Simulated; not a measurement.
ZrO2: geometry relaxation (part 1 of 2)

- system: ZrO2 (6 atoms in the cell)
- method: DFT, r2SCAN, plane-wave PAW, default files, scalar-relativistic, no spin polarisation

The structure derives from a Materials Project entry. It belongs to a series of runs on one base structure; here: functional r2SCAN, ions relaxed at fixed cell.

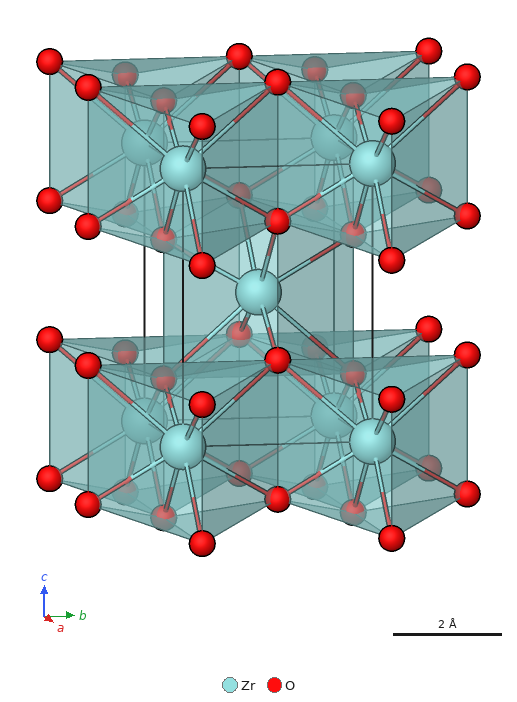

**Figure 1.** The structure as given in the input (polyhedral view of the cell of the calculation, seen slightly off an axis; polyhedra are completed across the faces of the cell).

**Input**
```yaml
crystal:
  lattice:
    - [3.60016846, 0.0, 0.0]
    - [0.0, 3.60016846, 0.0]
    - [0.0, 0.0, 5.22515604]
  atoms:
    - { symbol: Zr, position: [0.0, 0.0, 0.0] }
    - { symbol: Zr, position: [0.5, 0.5, 0.5] }
    - { symbol: O, position: [0.0, 0.5, 0.30177491] }
    - { symbol: O, position: [0.0, 0.5, 0.80177491] }
    - { symbol: O, position: [0.5, 0.0, 0.69822509] }
    - { symbol: O, position: [0.5, 0.0, 0.19822509] }
kpoints:
  mp_grid: { grid: [9, 9, 7] }
scf:
  occupations: { method: fermi_dirac, width: 0.01 }
hamiltonian:
  xc: r2scan
  pseudopotentials: { kind: paw }
output:
  forces: true
  stress: true
  populations: true
  efg:
    quadrupole_moments_barn: { Zr: -0.176, O: -0.02558 }
    contact_densities: true
relax:
  f_tol: 0.02
  max_steps: 60
```

Machine: 1 thread of Arm Neoverse V1, 24 GiB of memory available, shared host.

Command:
```bash
dft run input.yaml --threads 1 --pin off --max-ram 3072MiB --backend cpu --events-out ev --progress --plain --runs-dir out
```

**Log**
```
Warning: output.stress: scf.convergence.dr2_threshold = 1e-7 eV (the SCF's general default) is looser than the 6e-10 eV advised for a printed stress (1e-10 eV for each atom of the cell: 6). What an SCF threshold leaves in a stress goes as its square root, and in the free energy as the threshold itself, and one threshold admits the most on a small cell: of the crystals measured, under no hybrid functional and no lock of the moments, on runs that ended without the residual-converged pass, on stresses that held no estimate of that error, the worst erred by over 100 MPa in a component at 1e-7 eV an atom and by under 5 at 1e-10. Every solve of this run answers to scf.convergence.dr2_threshold, and the tensor of one is reported: a single SCF on the reported geometry and on this run's grids (its basis.xc_grid and basis.ecutrho_ratio typed), with scf.convergence.dr2_threshold at 6e-10 eV or tighter, prints it and tightens no other solve. Else set scf.convergence.dr2_threshold to 6e-10 eV or tighter. The threshold is an SCF's pass mark: one that does not reach it within its budget of iterations ends unconverged, or closes short of it on a stop that the run arms, and scf.convergence.dr2_threshold's page says what that costs each kind of run
Zr: output.efg is read without spin–orbit coupling, which moves field gradients at and beside such atoms by some per cent and up to a factor of two; PAW files take it under magnetization.noncollinear and magnetization.spin_orbit
Engine: dft, aarch64-unknown-linux-gnu
Pseudopotentials: kind: paw
Pseudopotential: Zr, paw, valence charge 12, recommended cutoff 500 eV (meta_gga), Zr.paw
Pseudopotential: O, paw, valence charge 6, recommended cutoff 500 eV (meta_gga), O.paw
Functional definition: r2SCAN
  parameter k0 = 0.174
  parameter k1 = 0.065
  parameter a1 = 4.9479
  exchange = r2scan_x(k0 = k0, k1 = k1, a1 = a1)
  correlation = r2scan_c
Crystal: 6 atoms, lattice volume = 67.724 Å³
Basis set: ecut = 500 eV, 1723 PW (Γ), exchange–correlation on 108×108×160 points (64 copies of the dense FFT grid, shifted against one another)
Bands: 30, of which v1, the nominal top of the filled ones, is band 24 counted from 1 (23 counted from 0)
Symmetry: 16 space group operations
Space group: P42/nmc (ITA 137), of the structure as read, at distance tolerance 4.1e-5 Å
k-points: 60 of 567
Non-local potential: Zr, projectors of the file, l = 0: 3, l = 1: 2, l = 2: 2, l = 3: 2
Non-local potential: O, projectors of the file, l = 0: 2, l = 1: 2, l = 2: 1
PAW form: soft (Blöchl's): semilocal exchange-correlation on the pseudo side does not see the compensation charge
PAW frozen core: Zr, regenerated for the run's functional (the file was generated under x = pbe(κ = 0.804, μ = 0.2195149727645171), c = pbe(β = 0.06672455060314922))
PAW frozen core: O, regenerated for the run's functional (the file was generated under x = pbe(κ = 0.804, μ = 0.2195149727645171), c = pbe(β = 0.06672455060314922))
PAW one-centre angular grid: Zr, 590 points (default); XC on 160 Gauss nodes
PAW one-centre angular grid: O, 302 points (default); XC on 160 Gauss nodes
Initial density: superposition of atomic densities (neutral atoms: chi_scale 0, normalization atom), corrected by the library's trained network
Initial wavefunctions: pseudopotential atomic-orbital guess
Functional: x = r2scan, c = r2scan; τ floored in thin density (d = 2e-4 eV/Å³)
SCF iter   1: F=—  HF=-10676.173522 eV  |F-HF|=—  |Δ(HF+E_count)|=         —  Δρ=1.52e-2  dr2=1.85e-1  dr2_τ=3.81e-1  ethr=1.77e-3  ⟨swp⟩=6.0  Hψ=7539  notcnv=0
preconditioner: auto → Resta (q_TF=auto, 2.576 Å⁻¹)  ε∞=3.8  [insulator: Δε(μ)=4.909 eV  Ē_g=17.851 eV  σ=0.010 eV  W_gap=1.00  n_scr=20 (ndim 8)  ℏωp=29.9 eV  f_vac=0.019  D(μ)=0.00/eV (n_scr^D=0)  ε∞_Penn≈3.8]
SCF iter   2: F=—  HF=-10676.295630 eV  |F-HF|=—  |Δ(HF+E_count)|=   1.22e-1  Δρ=6.61e-3  dr2=1.26e-2  dr2_τ=6.70e-3  ethr=3.85e-4  ⟨swp⟩=2.0  Hψ=3447  notcnv=0  defer=120
SCF iter   3: F=—  HF=-10676.295351 eV  |F-HF|=—  |Δ(HF+E_count)|=   2.79e-4  Δρ=2.78e-3  dr2=2.45e-3  dr2_τ=3.52e-4  ethr=2.62e-5  ⟨swp⟩=2.0  Hψ=3354  notcnv=0  defer=120
SCF iter   4: F=—  HF=-10676.295400 eV  |F-HF|=—  |Δ(HF+E_count)|=   4.93e-5  Δρ=3.99e-4  dr2=4.60e-5  dr2_τ=1.12e-5  ethr=5.11e-6  ⟨swp⟩=2.0  Hψ=3220  notcnv=0  defer=120
iter 5 did not close the SCF: its close was put off for the readings that it lacked (scf_convergence_deferred on its scf_iter line)
SCF iter   5: F=-10676.295423 eV  HF=-10676.295426 eV  |F-HF|=2.97e-6  |Δ(HF+E_count)|=   2.61e-5  Δρ=9.16e-5  dr2=5.13e-6  dr2_τ=4.38e-7  ethr=9.58e-8  ⟨swp⟩=2.0  Hψ=3103  notcnv=0  defer=120
SCF iter   6: F=-10676.295426 eV  HF=-10676.295426 eV  |F-HF|=4.07e-7  |Δ(HF+E_count)|=   2.48e-7  Δρ=2.76e-5  dr2=5.51e-7  dr2_τ=4.14e-8  ethr=1.07e-8  ⟨swp⟩=2.1  Hψ=6067  notcnv=0
SCF 1 converged in 6 iterations: F = -10676.295426 eV  dr2 = 5.51e-7
  greatest PAW one-centre occupation: 0.990 electrons in one spin orbital (limit 2), on the Zr atom at site 1 (counted from 0), in its partial waves of l = 1
relax step   1: F+E_penalty+E_count = -10676.29542557 eV  Δ(F+E_penalty+E_count) = +0.000e0 eV  max|allowed force component| = 3.157e-2 eV/Å  Δτ_max = 0.0000 Å  (6 SCF iters, dr2 threshold 1.00e-5 eV, accepted)
Initial density: handed on by an earlier stage of this run
Initial wavefunctions: those handed on with the density
iter 1 solved again at ethr=8.25e-8 eV; its pass at ethr=3.10e-3 eV (dr2=3.96e-5 eV) is discarded
SCF iter   1: F=—  HF=-10676.295658 eV  |F-HF|=—  |Δ(HF+E_count)|=         —  Δρ=2.95e-4  dr2=4.20e-5  dr2_τ=8.85e-4  ethr=8.25e-8  ⟨swp⟩=2.0  Hψ=5553  notcnv=0  defer=120
preconditioner: auto → Resta (q_TF=auto, 2.576 Å⁻¹)  ε∞=3.9  [insulator: Δε(μ)=4.599 eV  Ē_g=17.674 eV  σ=0.010 eV  W_gap=1.00  n_scr=20 (ndim 8)  ℏωp=29.9 eV  f_vac=0.020  D(μ)=0.00/eV (n_scr^D=0)  ε∞_Penn≈3.9]
SCF iter   2: F=—  HF=-10676.295658 eV  |F-HF|=—  |Δ(HF+E_count)|=   5.11e-7  Δρ=1.63e-4  dr2=1.32e-5  dr2_τ=1.48e-6  ethr=8.25e-8  ⟨swp⟩=2.0  Hψ=2638  notcnv=0  defer=120
SCF iter   3: F=—  HF=-10676.295657 eV  |F-HF|=—  |Δ(HF+E_count)|=   2.76e-7  Δρ=8.04e-5  dr2=3.16e-6  dr2_τ=7.15e-7  ethr=2.76e-8  ⟨swp⟩=2.0  Hψ=2640  notcnv=0  defer=120
SCF iter   4: F=—  HF=-10676.295657 eV  |F-HF|=—  |Δ(HF+E_count)|=   3.73e-8  Δρ=2.02e-5  dr2=1.18e-7  dr2_τ=2.31e-8  ethr=6.59e-9  ⟨swp⟩=2.0  Hψ=2638  notcnv=0  defer=120
SCF iter   5: F=-10676.295657 eV  HF=-10676.295657 eV  |F-HF|=2.29e-8  |Δ(HF+E_count)|=   1.12e-7  Δρ=1.01e-5  dr2=3.08e-8  dr2_τ=4.23e-9  ethr=2.08e-10  ⟨swp⟩=4.0  Hψ=5467  notcnv=0
SCF 2 converged in 5 iterations: F = -10676.295657 eV  dr2 = 3.08e-8
relax step   2: F+E_penalty+E_count = -10676.29565747 eV  Δ(F+E_penalty+E_count) = -2.319e-4 eV  max|allowed force component| = 1.998e-2 eV/Å  Δτ_max = 0.0022 Å  (5 SCF iters, accepted)
NSCF: frozen V_eff on 60 k-points
the band table was solved once a step of the walk had ended and its energy, with any forces and stress, was formed, with the checks that follow a solve (8624 applications of the Hamiltonian). They found nothing against the state; the energy, forces and stress were not computed again (output.eigenvalues in the input reference)
iter 1 solved again at ethr=6.42e-11 eV; its pass at ethr=3.10e-3 eV (dr2=3.08e-8 eV) is discarded
SCF iter   1: F=—  HF=-10676.295657 eV  |F-HF|=—  |Δ(HF+E_count)|=         —  Δρ=1.01e-5  dr2=3.08e-8  dr2_τ=4.23e-9  ethr=6.42e-11  ⟨swp⟩=1.0  Hψ=7717  notcnv=0
preconditioner: auto → Resta (q_TF=auto, 2.576 Å⁻¹)  ε∞=3.9  [insulator: Δε(μ)=4.601 eV  Ē_g=17.674 eV  σ=0.010 eV  W_gap=1.00  n_scr=20 (ndim 8)  ℏωp=29.9 eV  f_vac=0.019  D(μ)=0.00/eV (n_scr^D=0)  ε∞_Penn≈3.9]
SCF iter   2: F=-10676.295657 eV  HF=-10676.295657 eV  |F-HF|=8.32e-9  |Δ(HF+E_count)|=   1.96e-8  Δρ=5.63e-6  dr2=1.01e-8  dr2_τ=1.26e-9  ethr=6.42e-11  ⟨swp⟩=3.0  Hψ=4447  notcnv=0
SCF 3 converged in 2 iterations: F = -10676.295657 eV  dr2 = 1.01e-8
NSCF: frozen V_eff on 60 k-points
the band table was solved once a step of the walk had ended and its energy, with any forces and stress, was formed, with the checks that follow a solve (7190 applications of the Hamiltonian). They found nothing against the state; the energy, forces and stress were not computed again (output.eigenvalues in the input reference)
relax step   3: F+E_penalty+E_count = -10676.29565748 eV  Δ(F+E_penalty+E_count) = -4.979e-9 eV  max|allowed force component| = 2.001e-2 eV/Å  Δτ_max = 0.0000 Å  (2 SCF iters, the final SCF, from which the walk goes on)
SCF iter   1: F=—  HF=-10676.295809 eV  |F-HF|=—  |Δ(HF+E_count)|=         —  Δρ=4.99e-4  dr2=1.13e-4  dr2_τ=2.62e-3  ethr=2.60e-6  ⟨swp⟩=9.0  Hψ=6784  notcnv=0  defer=120
preconditioner: auto → Resta (q_TF=auto, 2.576 Å⁻¹)  ε∞=3.9  [insulator: Δε(μ)=4.597 eV  Ē_g=17.681 eV  σ=0.010 eV  W_gap=1.00  n_scr=20 (ndim 8)  ℏωp=29.9 eV  f_vac=0.019  D(μ)=0.00/eV (n_scr^D=0)  ε∞_Penn≈3.9]
SCF iter   2: F=—  HF=-10676.295813 eV  |F-HF|=—  |Δ(HF+E_count)|=   4.17e-6  Δρ=2.79e-4  dr2=3.95e-5  dr2_τ=3.73e-6  ethr=2.35e-7  ⟨swp⟩=2.0  Hψ=3479  notcnv=0  defer=120
SCF iter   3: F=—  HF=-10676.295811 eV  |F-HF|=—  |Δ(HF+E_count)|=   1.60e-6  Δρ=1.38e-4  dr2=8.71e-6  dr2_τ=2.21e-6  ethr=8.24e-8  ⟨swp⟩=2.0  Hψ=2640  notcnv=0  defer=120
SCF iter   4: F=—  HF=-10676.295812 eV  |F-HF|=—  |Δ(HF+E_count)|=   1.51e-7  Δρ=3.94e-5  dr2=4.56e-7  dr2_τ=9.55e-8  ethr=1.81e-8  ⟨swp⟩=2.0  Hψ=2640  notcnv=0  defer=120
SCF iter   5: F=—  HF=-10676.295812 eV  |F-HF|=—  |Δ(HF+E_count)|=   2.93e-7  Δρ=2.38e-5  dr2=1.65e-7  dr2_τ=2.33e-8  ethr=2.08e-10  ⟨swp⟩=5.8  Hψ=7225  notcnv=0
SCF iter   6: F=-10676.295812 eV  HF=-10676.295812 eV  |F-HF|=6.11e-10  |Δ(HF+E_count)|=   1.35e-7  Δρ=3.43e-6  dr2=2.86e-9  dr2_τ=3.75e-10  ethr=2.08e-10  ⟨swp⟩=4.0  Hψ=5665  notcnv=0
SCF 4 converged in 6 iterations: F = -10676.295812 eV  dr2 = 2.86e-9
relax step   4: F+E_penalty+E_count = -10676.29581199 eV  Δ(F+E_penalty+E_count) = -1.545e-4 eV  max|allowed force component| = 1.345e-4 eV/Å  Δτ_max = 0.0039 Å  (6 SCF iters, accepted)
```

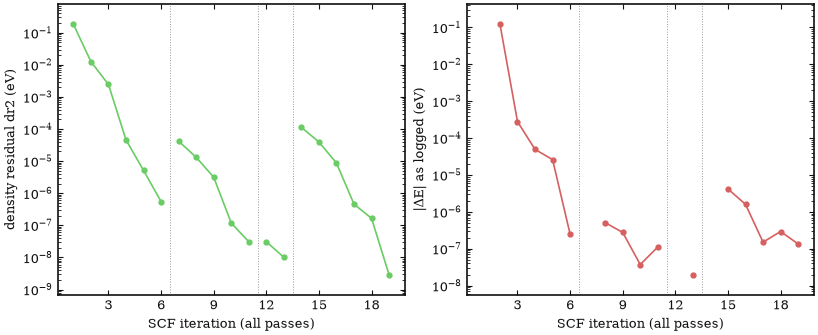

**Figure 2.** Convergence of the self-consistent field: density residual dr2 and size of the energy change against the SCF iteration. The dotted lines part the SCF passes of the relaxation: geometry steps, rejected trials and re-solves on a re-selected basis. The passes take 6, 5, 2 and 6 iterations.

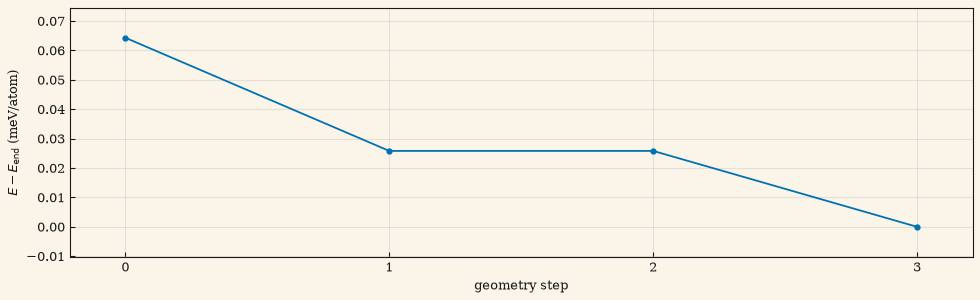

**Figure 3.** Progress of the relaxation, step by step (the first geometry is step 0 here and step 1 in the log). The energy falls by 0.1 meV per atom in 3 geometry steps. Largest force component: 0.032 eV/Å at the start, 0.00014 eV/Å at the end. The largest moves, 0.006 Å, are those of O3, O4, O5 and O6. Zr stays in place. The cell doesn't change. Among the contacts that change: Zr1–O3 2.393 → 2.397 Å. The space group stays P4_2/nmc (No. 137). (Atoms are counted from 1 in the order of the input.)

Time and hardware: the run behind this (6 atoms in its input) needed 75 s on one thread of Arm Neoverse V1. The machine was shared, and the program was a development build.
